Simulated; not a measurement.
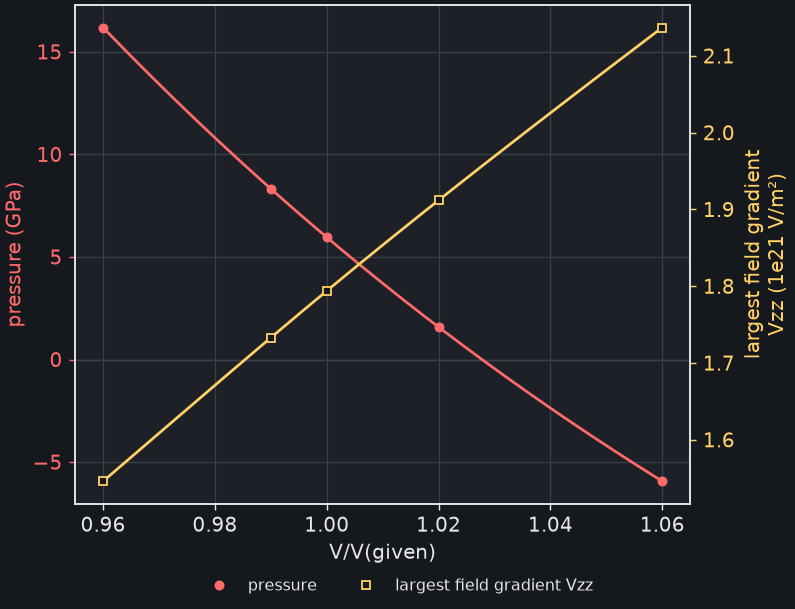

The picture above shows the pressure and largest field gradient Vzz against V/V(given) for TiO₂, space group I4_1/amd (No. 141).

The given structure:
```cif
data_structure
_symmetry_space_group_name_H-M 'P 1'
_symmetry_Int_Tables_number 1
_cell_length_a 5.4582
_cell_length_b 5.4582
_cell_length_c 5.4582
_cell_angle_alpha 139.426
_cell_angle_beta 139.426
_cell_angle_gamma 58.726
_cell_volume 68.15
loop_
_atom_site_label
_atom_site_type_symbol
_atom_site_fract_x
_atom_site_fract_y
_atom_site_fract_z
_atom_site_occupancy
Ti1 Ti 0.00000 0.00000 0.00000 1
Ti2 Ti 0.75000 0.25000 0.50000 1
O1 O 0.20660 0.20660 0.00000 1
O2 O 0.95660 0.45660 0.50000 1
O3 O 0.54340 0.04340 0.50000 1
O4 O 0.79340 0.79340 0.00000 1
```

Method: periodic Kohn-Sham DFT of a crystal at fixed atoms, scaled to the stated factor times the given cell; pressure positive in compression. Level: PBE.

- method: all-electron PAW
- relativity: scalar
- k mesh: 13×13×13
- occupations: Fermi–Dirac
- smearing width: 0.08 eV
- nucleus: Gaussian

V(given) is 11.36 Å³/atom.

Question: How does the pressure vary with V/V(given)?

Answer: It falls from 16.2 GPa at V/V(given) 0.96 to −5.9 GPa at 1.06, and changes sign near 1.03.

Question: What does the largest field gradient Vzz do across the range?

Answer: It rises from 1.546 1e21 V/m² at V/V(given) 0.96 to 2.137 1e21 V/m² at 1.06.

Question: What does the calculation give for the volume at zero pressure from a fit of the pressures?

Answer: 11.7 Å³/atom.

Question: What does the calculation give for the bulk modulus from that fit?

Answer: 206 GPa.

Keep in mind: the atomic fractions, and in a volume scan the shape, are frozen while scaling, which makes layered, chain and framework solids too stiff.

Timing: 5 timed runs behind this (inputs of 6 atoms) took 65 to 70 s of wall time each (median 67 s), on 2 threads of Arm Neoverse V2 or Intel Xeon Platinum 8375C (Ice Lake). Launch command: `dft run input.yaml --threads 2 --pin off --max-ram 6144MiB --backend cpu --events-out ev --progress --plain --runs-dir out`. The hosts were shared, so the times are rough. The program was a development build.
